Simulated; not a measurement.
# Geometry relaxation of O (part 2 of 2)

The same run, continued: O (R-3m, 6 atoms in the cell); DFT r2SCAN, scalar-relativistic, plane waves, PAW, spin-polarised; cutoff 500 eV, 12×12×4 k-mesh, Gaussian smearing of 0.02 eV, collinear spins. The structure derives from an entry of the Crystallography Open Database. It belongs to a series of runs on one base structure; here: strain along c alone, the other axes held, atoms relaxed: -2.0 %.

Geometry of the input (Å; fractional positions):
```
3.4270  0.0000  0.0000
-1.7135  2.9679  0.0000
0.0000  0.0000  11.2391
O  0.3333  0.6667  0.7193
O  0.0000  0.0000  0.9474
O  0.0000  0.0000  0.0526
O  0.6667  0.3333  0.2807
O  0.6667  0.3333  0.3859
O  0.3333  0.6667  0.6141
```

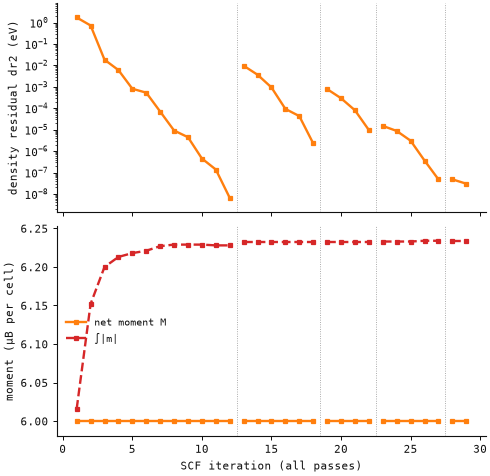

Convergence of the self-consistent field: density residual dr2 and magnetic moment against the SCF iteration. Dotted lines part the SCF passes that the log prints in full. The net moment stays at 6.0 μB per cell.

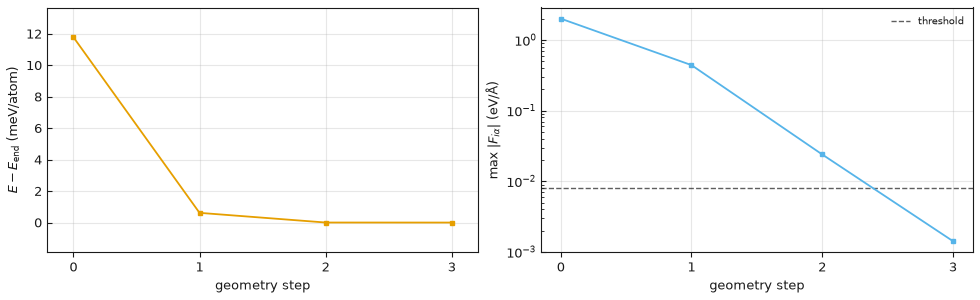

Progress of the relaxation, step by step (the first geometry is step 0 here and step 1 in the log). After 3 geometry steps the energy has fallen by 11.8 meV per atom. The largest force component goes from 2 to 0.0014 eV/Å. The largest moves, 0.012 Å, are those of O1, O2, O3, O4, O5 and O6. The cell doesn't change. Distances before and after: O1–O6 1.182 → 1.207 Å. The space group stays R-3m (No. 166). (Atoms are counted from 1 in the order of the input.)

```
SCF converged after 2 iterations
Stability not checked: this state was not tested for a lower state beside it, because the mixer in use, unlike msr1, does not test its closes by its own steps (another_mixer; see scf.mixing.algorithm and scf.lower_state_search)
Magnetization: 6.0000 μB (21.0000 up, 15.0000 down)
Absolute magnetization: 6.2376 μB (∫|ρ↑−ρ↓|, with the PAW one-centre terms)
Spin contamination: 0.0300 ħ² per cell (⟨S²⟩ above its minimum at these occupations)
Per-site moments (μB) at R_I (Å): [(0.574035972189493, 0.49771567720373), (0.5740359721894922, 0.49771567720372967), (0.5740359721894922, 0.49771567720372967), (0.5740359721894914, 0.4977156772037293), (0.5740359721894913, 0.4977156772037293), (0.5740359721894926, 0.49771567720373)]
Free energy (F): -3396.016628 eV
Harris-Foulkes:  -3396.016628 eV  (|F-HF|=5.99e-8)
Internal energy: -3396.016628 eV  (E = F + TS)
E sigma→0 (E₀):  -3396.016628 eV
Fermi energy:    -0.976145 eV
--- Per-component energies (eV) ---
  E_band       = -432.946620
  E_kinetic    = 1029.114822
  E_local      = -3180.300061  (includes V_loc(G=0)·N_el)
  E_nonlocal   = 291.810205
  E_hartree    = 1108.991925
  E_xc         = -424.983975
  E_vxc        = -618.581953  (∫ρ·V_xc dr)
  E_paw        = -957.001222  (= ΣΔE_a)
  E_vpaw       = -218.126024  (= ΣTr[D̂ρ^β])
  E_aug_tail   = 0.005580  (compensation charges beyond the density's cutoff)
  E_vtau       = 45.149058  (kinetic-family band-sum trace: ∫τ·v_τ [+ j·A + Jᵃ·Aᵃ] dr)
  E_ewald      = -1263.462256
  E_core_change = -0.191645  (= ΣΔE_core)
  E_smearing   = -0.000000  (= −TS)
  E_closure    = -0.000000  (closes the sum)
  Σ components = -3396.016628   (vs F -3396.016628, Δ=0.00e0)
--- Forces (eV/Å), atoms counted from 1 ---
  atom   1  O     -0.00000000    -0.00000000    -0.00141813
  atom   2  O      0.00000000     0.00000000     0.00141813
  atom   3  O     -0.00000000    -0.00000000    -0.00141813
  atom   4  O      0.00000000     0.00000000     0.00141813
  atom   5  O     -0.00000000    -0.00000000    -0.00141813
  atom   6  O     -0.00000000     0.00000000     0.00141813
  max |Σ_I F_I| component: 4.34e-19 eV/Å
--- Stress (GPa, compression-positive) ---
        0.019451       0.000000       0.000000
        0.000000       0.019451       0.000000
        0.000000       0.000000       0.137064
  P = ⅓ Tr σ = 0.0587 GPa (0.587 kbar)
--- Band table (eV; the first three rows and the last of 138) ---
  k-point 0 ↑: bands = ["-29.6338", "-29.6142", "-29.6142", "-17.2120", "-17.2120", "-16.9508", "-9.6852", "-9.1263", "-9.1263", "-9.1263", "-9.1263", "-9.1003", "-9.1003", "-9.0880", "-9.0880", "-2.3280", "-2.3280", "-2.2280", "-2.2280", "-2.2280", "-2.2280", "5.3642", "5.4941", "5.4941", "7.7420", "7.7420"]
  k-point 1 ↑: bands = ["-29.6321", "-29.6207", "-29.6094", "-17.2719", "-17.1280", "-16.9753", "-9.6331", "-9.2959", "-9.1355", "-9.1355", "-9.1136", "-9.1136", "-9.0915", "-9.0915", "-8.9564", "-2.3191", "-2.3191", "-2.2613", "-2.2613", "-2.2037", "-2.2037", "5.3580", "5.3847", "5.7074", "6.9628", "8.6964"]
  k-point 2 ↑: bands = ["-29.6273", "-29.6273", "-29.6076", "-17.2934", "-17.0410", "-17.0410", "-9.4907", "-9.4907", "-9.1388", "-9.1388", "-9.1009", "-9.1009", "-9.1009", "-9.1009", "-8.9034", "-2.2946", "-2.2946", "-2.2946", "-2.2946", "-2.1947", "-2.1947", "5.3532", "5.3532", "5.9009", "6.5724", "9.5829"]
  k-point 68 ↓: bands = ["-28.1816", "-28.1816", "-28.1816", "-14.5644", "-14.5644", "-14.5644", "-7.9771", "-7.9771", "-7.9771", "-7.1738", "-7.1738", "-7.1738", "-7.0599", "-7.0599", "-7.0599", "0.5222", "0.5222", "0.5222", "0.8689", "0.8689", "0.8689", "9.5705", "9.5705", "9.5705", "10.8783", "10.8783"]
--- Relaxed structure (4 steps of the walk, 4 accepted, 0 SCFs on fresh bases) ---
  F+E_penalty+E_count = -3396.01662803 eV   max|allowed force component| = 1.423e-3 eV/Å
  atoms:
    - { symbol: O, position: [0.3333333333333333, 0.6666666666666666, 0.720344566948283] }
    - { symbol: O, position: [-2.6093629193046647e-19, 3.088502102654469e-33, 0.9463220997183838] }
    - { symbol: O, position: [2.609362919304703e-19, 1.4141586546002715e-32, 0.05367790028161621] }
    - { symbol: O, position: [0.6666666666666666, 0.3333333333333333, 0.27965543305171714] }
    - { symbol: O, position: [0.6666666666666666, 0.3333333333333333, 0.38701123361494955] }
    - { symbol: O, position: [0.3333333333333333, 0.6666666666666666, 0.6129887663850505] }
--- Löwdin populations: 6 sites ---
  site symbol       q [e]    m [muB]
     0      O      5.9477     0.9940
     1      O      5.9477     0.9940
     2      O      5.9477     0.9940
     3      O      5.9477     0.9940
     4      O      5.9477     0.9940
     5      O      5.9477     0.9940
  spilling = 0.008715 (of n_electrons = 36.000000)
```

### File populations.tsv
```
# site	symbol	l	j	q_up	q_dn
# orbitals = lowdin
# n_electrons = 36.000000
# spilling = 0.008715
0	O	0_2S	-	0.904899	0.889024
0	O	1_2P	-	2.565947	1.587842
1	O	0_2S	-	0.904899	0.889024
1	O	1_2P	-	2.565947	1.587842
2	O	0_2S	-	0.904899	0.889024
2	O	1_2P	-	2.565947	1.587842
3	O	0_2S	-	0.904899	0.889024
3	O	1_2P	-	2.565947	1.587842
4	O	0_2S	-	0.904899	0.889024
4	O	1_2P	-	2.565947	1.587842
5	O	0_2S	-	0.904899	0.889024
5	O	1_2P	-	2.565947	1.587842
```

### Trajectory as extended XYZ (Å, eV, eV/Å), 4 frames, from step=1 to step=4
```
6
Lattice="3.4270 0.0000 0.0000 -1.7135 2.9679 0.0000 0.0000 0.0000 11.2391" Properties=species:S:1:pos:R:3:forces:R:3 step=1 energy=-3395.94591
O     0.0000    1.9786    8.0839    0.0000   0.0000   2.0072
O     0.0000    0.0000   10.6479    0.0000   0.0000  -2.0072
O     0.0000    0.0000    0.5912    0.0000   0.0000   2.0072
O     1.7135    0.9893    3.1552    0.0000   0.0000  -2.0072
O     1.7135    0.9893    4.3376    0.0000   0.0000   2.0072
O     0.0000    1.9786    6.9015    0.0000   0.0000  -2.0072
6
Lattice="3.4270 0.0000 0.0000 -1.7135 2.9679 0.0000 0.0000 0.0000 11.2391" Properties=species:S:1:pos:R:3:forces:R:3 step=2 energy=-3396.01292
O     0.0000    1.9786    8.0932    0.0000   0.0000   0.4410
O     0.0000    0.0000   10.6386    0.0000   0.0000  -0.4410
O     0.0000    0.0000    0.6005    0.0000   0.0000   0.4410
O     1.7135    0.9893    3.1459    0.0000   0.0000  -0.4410
O     1.7135    0.9893    4.3468    0.0000   0.0000   0.4410
O     0.0000    1.9786    6.8923    0.0000   0.0000  -0.4410
6
Lattice="3.4270 0.0000 0.0000 -1.7135 2.9679 0.0000 0.0000 0.0000 11.2391" Properties=species:S:1:pos:R:3:forces:R:3 step=3 energy=-3396.01662
O     0.0000    1.9786    8.0959    0.0000   0.0000   0.0240
O     0.0000    0.0000   10.6360    0.0000   0.0000  -0.0240
O     0.0000    0.0000    0.6031    0.0000   0.0000   0.0240
O     1.7135    0.9893    3.1432    0.0000   0.0000  -0.0240
O     1.7135    0.9893    4.3495    0.0000   0.0000   0.0240
O     0.0000    1.9786    6.8896    0.0000   0.0000  -0.0240
6
Lattice="3.4270 0.0000 0.0000 -1.7135 2.9679 0.0000 0.0000 0.0000 11.2391" Properties=species:S:1:pos:R:3:forces:R:3 step=4 energy=-3396.01663
O     0.0000    1.9786    8.0960    0.0000   0.0000  -0.0014
O     0.0000    0.0000   10.6358    0.0000   0.0000   0.0014
O     0.0000    0.0000    0.6033    0.0000   0.0000  -0.0014
O     1.7135    0.9893    3.1431    0.0000   0.0000   0.0014
O     1.7135    0.9893    4.3497    0.0000   0.0000  -0.0014
O     0.0000    1.9786    6.8894    0.0000   0.0000   0.0014
```

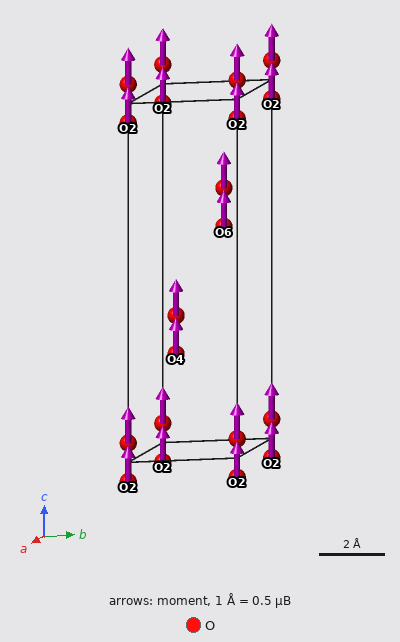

Magnetic moments of the sites as pink arrows (ball-and-stick view of the cell of the calculation, seen slightly off an axis; atoms are numbered from 1 in the order of the input); small moments hardly show. The run is collinear, so the axis drawn is arbitrary. Site moments: all 6 O atoms (0.57 μB). They are counted near the atoms and needn't add up to the moment of the cell.

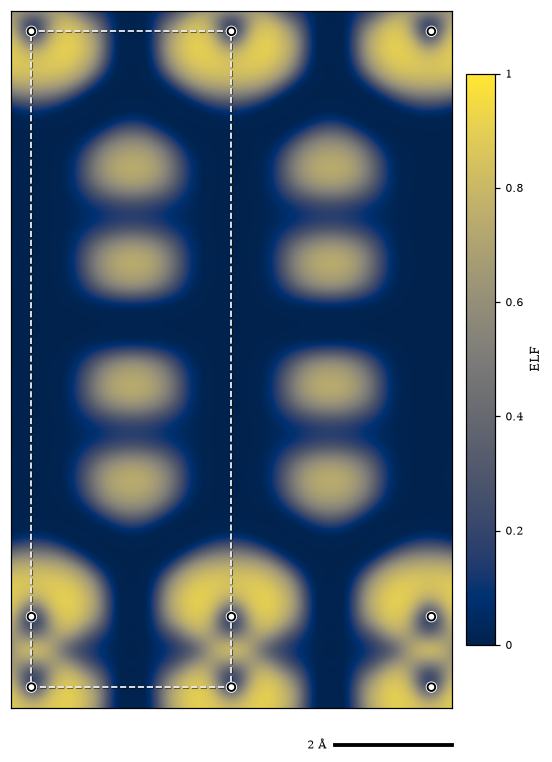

ELF on the (100) plane of the conventional cell. Circles mark the nuclei in the plane (O). The section cuts through O sites. The plotted fields are those of the smooth pseudo-waves, so they aren't physical inside the PAW spheres.

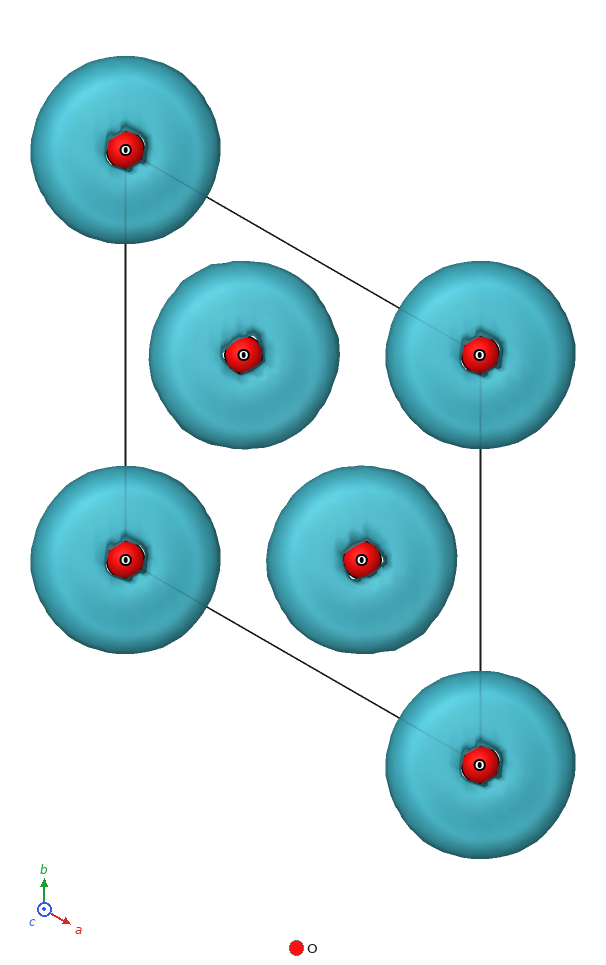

Isosurface of the ELF at 0.85 (cyan), seen along the c axis. Only the valence region is drawn (cores and ρ < 0.01 e/Å³ removed). Sticks mark near contacts. The outline is the cell set on symmetry axes. Along the contacts the grid gives the following. O–O (1.21 Å): the ELF peaks at about 0.80 between the atoms (inside overlapping PAW spheres, so only a guide) (a covalent bond).

### Results in brief

```tsv
quantity	value
outcome	converged
space group (tolerance 0.01 Å)	R-3m (166)
electrons treated	36
free energy	−3396.0166 eV
Fermi energy	−0.976 eV
gap on the k-point mesh	2.44 eV
net moment of the cell	6.00 μB
integrated absolute moment	6.24 μB
pressure	0.06 GPa
final volume	114.31 Å³
largest force (length of the vector) at the end	0.001 eV/Å
final cell	a = 3.427 Å, b = 3.427 Å, c = 11.239 Å, α = 90.00°, β = 90.00°, γ = 120.00°
hardware	1 thread of Arm Neoverse V1, 24 GiB of memory available, shared host
wall time	5.4 min
peak memory	0.97 GiB
```

### Remarks

The electronic state found may not be the lowest one. The program warns: the SCF threshold is looser than advised for the printed stress.
